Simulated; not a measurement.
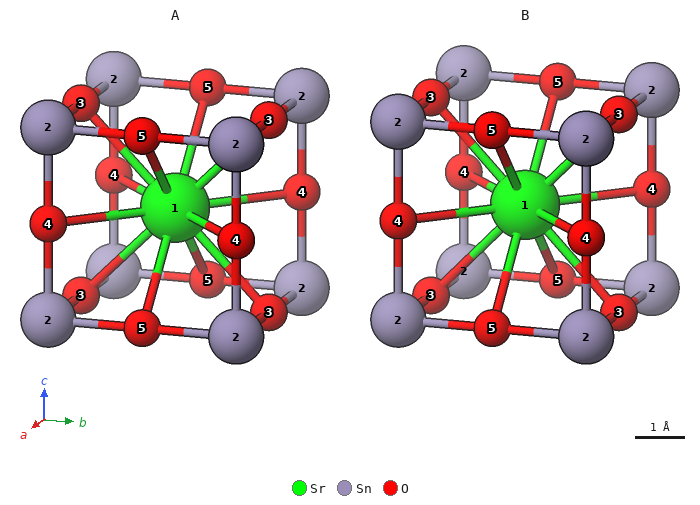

Two geometries of solid SrSnO3 (set up in Pm-3m): one is the relaxed structure, the other was perturbed away from it. Style: ball-and-stick. Shown: the cell of the calculation, slightly off an axis.

Method: DFT PBE, scalar-relativistic, plane waves, PAW. Settings: plane-wave cutoff 420 eV; k-point mesh 8 × 8 × 8; occupations gaussian; smearing width 0.02 eV; no spin polarisation.

Q: Which is the distorted one, and what does the distortion cost?

A: Structure B is the perturbed one. Strain along c alone, +3.0 %, is applied. Symmetry leaves the atoms no freedom, so this is a single point. The energy rises by 9.8 meV per atom. Pressure: 0.0 GPa before, −3.8 GPa after. The principal stresses (compression positive) are −7.1 GPa along c and −2.1 GPa across it. All forces vanish by symmetry. Some distances before and after: O–Sn 2.054 → 2.054 to 2.115 Å, O–Sr 2.904 → 2.904 to 2.948 Å. The space group (tolerance 0.01 Å) goes from Pm-3m (No. 221) to P4/mmm (No. 123).

Run times: of two of the runs behind this (PBE single point; inputs of 5 atoms), the shorter took 2.9 s of wall time and the longer 6.2 s, on one thread of Intel Xeon Platinum 8488C (Sapphire Rapids). The hosts were shared with other jobs. The program was a development build.
